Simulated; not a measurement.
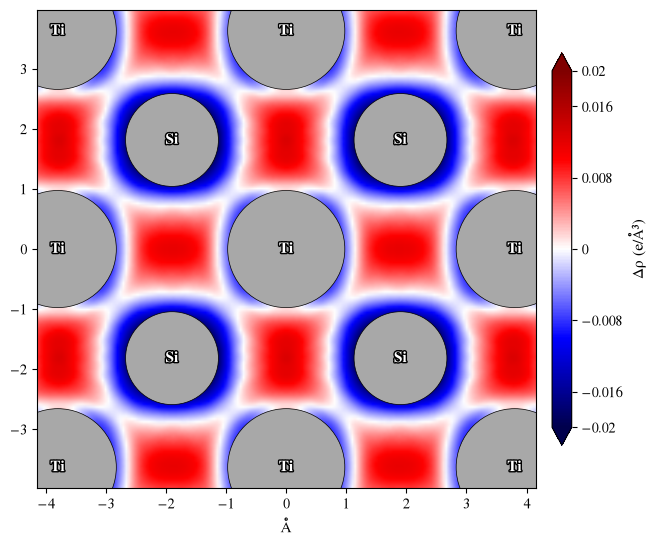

TiSi. Difference of the valence pseudo-densities of two functionals at the same geometry, on the (11̄0) plane of the calculation cell: one of B3LYP and r2SCANH less the other.

Space group Cmmm; a cell that goes back to a database of computed crystals (as listed there, or changed since), not necessarily the ambient phase.

Both computed with an electronic-structure code (plane waves, PAW), on the same k-point mesh. Grey discs cover the atomic cores.

```xyz
2
Lattice="1.8162 -2.1176 0.0000 1.8162 2.1176 0.0000 0.0000 0.0000 3.8039" Properties=species:S:1:pos:R:3 pbc="T T T"
Ti    1.8162    0.0000    0.0000
Si    0.0000    0.0000    1.9020
```

**Which was subtracted from which, and what does the map show?**

It is r2SCANH less B3LYP. Against B3LYP, r2SCANH gives less density around Si (−0.008 e/Å³ on average at 0.9 Å from the nucleus) and more density in the space between the atoms (+0.008 e/Å³ on average).

Wall-clock times with 2 atoms in the input: r2SCANh single point, 16 s on 2 threads of Arm Neoverse V1; B3LYP single point, 31 s on one NVIDIA H100 GPU, with 2 threads of AMD EPYC 7R13 (Zen 3). Each time covers all that its run computed. The hosts were shared with other jobs. The program was a development build.
